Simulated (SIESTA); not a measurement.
# BP: 7 runs along one coordinate

System: BP (P6₃mc, 4 atoms in the cell).
Method: Kohn-Sham DFT of a periodic cell, LDA, PseudoDojo 0.4 standard, converted to PSML, no spin polarisation (SIESTA 5.4.2).

The 7 runs differ only in the geometry, by an even scaling of the cell at fixed fractional positions. The structure derives from a Materials Project entry.

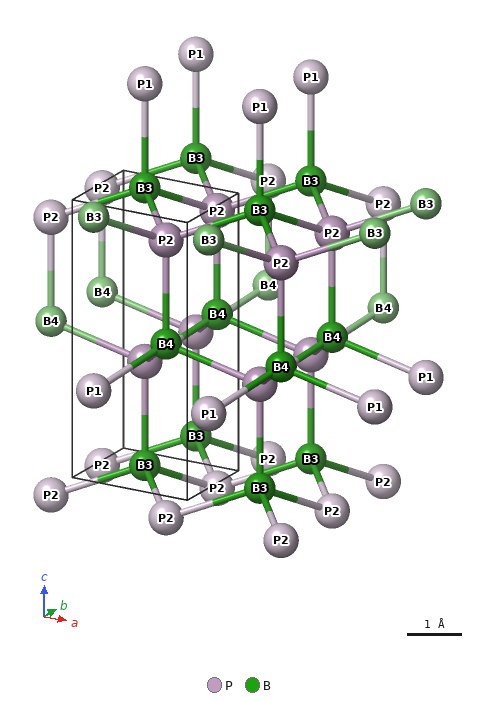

Figure 1. The structure of run 4 (ball-and-stick view of the cell of the calculation, repeated 2 × 2 × 1, seen slightly off an axis; neighbours outside the cell are drawn fainter; atoms are numbered from 1 in the order of the input). An atom can appear more than once, as a periodic image.

**Input of run 4**
```
SystemName                      BP
SystemLabel                     BP
NumberOfSpecies                 2
NumberOfAtoms                   4
%block ChemicalSpeciesLabel
  1  15 P
  2   5 B
%endblock ChemicalSpeciesLabel

LatticeConstant                 1.0 Ang
%block LatticeVectors
     3.1883156361     0.0000000000     0.0000000000
    -1.5941578181     2.7611623362     0.0000000000
     0.0000000000     0.0000000000     5.2900735300
%endblock LatticeVectors
AtomicCoordinatesFormat         Fractional
%block AtomicCoordinatesAndAtomicSpecies
     0.3333333333     0.6666666667     0.3745926600  1  P
     0.6666666667     0.3333333333     0.8745926600  1  P
     0.3333333333     0.6666666667     0.0004073400  2  B
     0.6666666667     0.3333333333     0.5004073400  2  B
%endblock AtomicCoordinatesAndAtomicSpecies

%block kgrid.MonkhorstPack
   10   0   0  0.0
    0  10   0  0.0
    0   0   5  0.0
%endblock kgrid.MonkhorstPack
XC.Functional                   LDA
XC.Authors                      PW92
PAO.BasisSize                   DZP
PAO.EnergyShift                 0.003 Ry
Mesh.Cutoff                     500 Ry
OccupationFunction              FD
ElectronicTemperature           0.05 eV
MaxSCFIterations                120
SCF.MustConverge                false
SCF.Mixer.Method                Pulay
SCF.Mixer.Weight                0.25
SCF.Mixer.History               8
SCF.DM.Tolerance                5.0e-05
SCF.H.Tolerance                 1.0e-03 eV
WriteForces                     true
Charge.Mulliken                 end
BandLinesScale                  ReciprocalLatticeVectors
%block BandLines
    1    0.000000   0.000000   0.000000  \Gamma
   11    0.500000   0.000000   0.000000  M
    7    0.333333   0.333333   0.000000  K
   13    0.000000   0.000000   0.000000  \Gamma
    6    0.000000   0.000000   0.500000  A
   11    0.500000   0.000000   0.500000  L
    7    0.333333   0.333333   0.500000  H
   13    0.000000   0.000000   0.500000  A
    1    0.500000   0.000000   0.500000  L
    6    0.500000   0.000000   0.000000  M
    1    0.333333   0.333333   0.000000  K
    6    0.333333   0.333333   0.500000  H
%endblock BandLines
```

Command:
```bash
siesta BP.fdf > BP.out 2>&1
```

Run 2 has the same physical settings and fractional positions; its lattice vectors (Å) are:
```
   3.145225    0.000000    0.000000
  -1.572613    2.723845    0.000000
   0.000000    0.000000    5.218577
```

**Results, with one run withheld**

| run | volume per atom (Å³) | free energy per atom, from the lowest run given (meV) | pressure (GPa) | gap on the mesh (eV) |
| --- | --- | --- | --- | --- |
| 1 | 10.944 | 16.28 | 9.72 | 0.87 |
| 2 | 11.177 | ? | ? | ? |
| 3 | 11.410 | 0.01 | 1.75 | 1.04 |
| 4 | 11.643 | 0.00 | −1.67 | 1.12 |
| 5 | 11.876 | 4.74 | −4.79 | 1.19 |
| 6 | 12.108 | 13.80 | −7.63 | 1.22 |
| 7 | 12.341 | 26.79 | −10.19 | 1.24 |

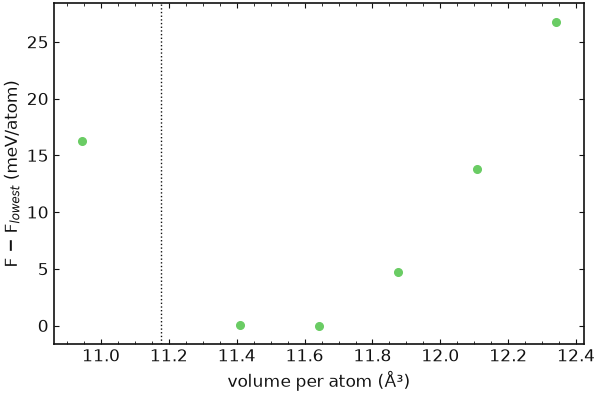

Figure 2. Free energy per atom of the runs given; the dotted line marks run 2.

Estimate the energy of run 2 from the others.

A cubic polynomial in V^(−2/3) (the Birch–Murnaghan form), fitted to the 6 runs given, misses them by at most 0.01 meV per atom. With x = V^(−2/3) − 0.19398 Å⁻², it reads F = 0.81362 − 1435.2 x + 3.5938e+05 x² − 2.4514e+05 x³ (meV per atom). At run 2 it gives 5.26 meV per atom, and the run itself gives 5.26. The slope of the fit gives a pressure −dF/dV of 5.53 GPa there, and the run prints 5.54 GPa. The fit has its minimum at 11.526 Å³ per atom, where V d²F/dV² gives 170 GPa. Cell shape and fractional positions are held, so this is the stiffness under even scaling; the relaxed bulk modulus wasn't computed. The gap on the mesh goes, without turning, from 0.87 eV in run 1 to 1.24 eV in run 7; run 2 has 0.96 eV. These are gaps of this functional on this mesh, which can miss the band edges; they aren't the measured gap.

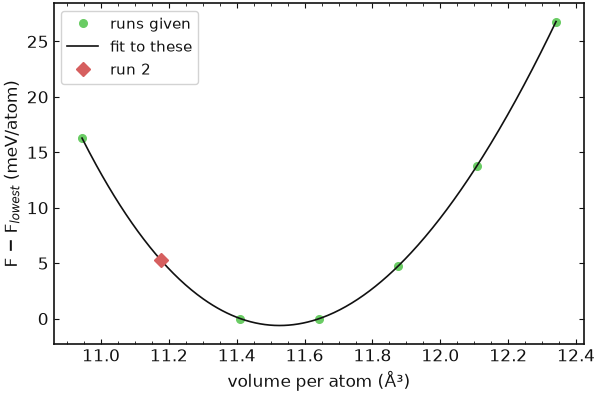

Figure 3. The fit and the withheld run.

**Some lines of the output (run 2)**
```
[...]
outcell: Cell volume (Ang**3)        :     44.7081
stepf: Fermi-Dirac step function
siesta: Etot    =      -539.347797
siesta: FreeEng =      -539.347797
        iscf     Eharris(eV)        E_KS(eV)     FreeEng(eV)     dDmax    Ef(eV) dHmax(eV)
siesta: E_KS(eV) =             -540.6170
siesta: E_KS - E_eggbox =      -540.6170
siesta: Etot    =      -540.616996
siesta: FreeEng =      -540.616997
siesta:         Fermi =      -5.414535
siesta: Cell volume =         44.708098 Ang**3
    Orbital volume contribution        =           3.511045 eV
```

Notes: Points of doubt noted for this run: mulliken charges of long orbitals. With a small basis of atomic orbitals these values can differ much from converged plane-wave results.

Wall time of the runs with 4 atoms in the input: LDA band structure, 66 s; LDA single point (6 runs), 64 to 75 s each. They ran on one thread of Arm Neoverse V1. Launch command of the longest: `siesta < BP.fdf > BP.out 2>&1`. This isn't a like-for-like benchmark. The hosts were shared with other jobs, which can slow a run.
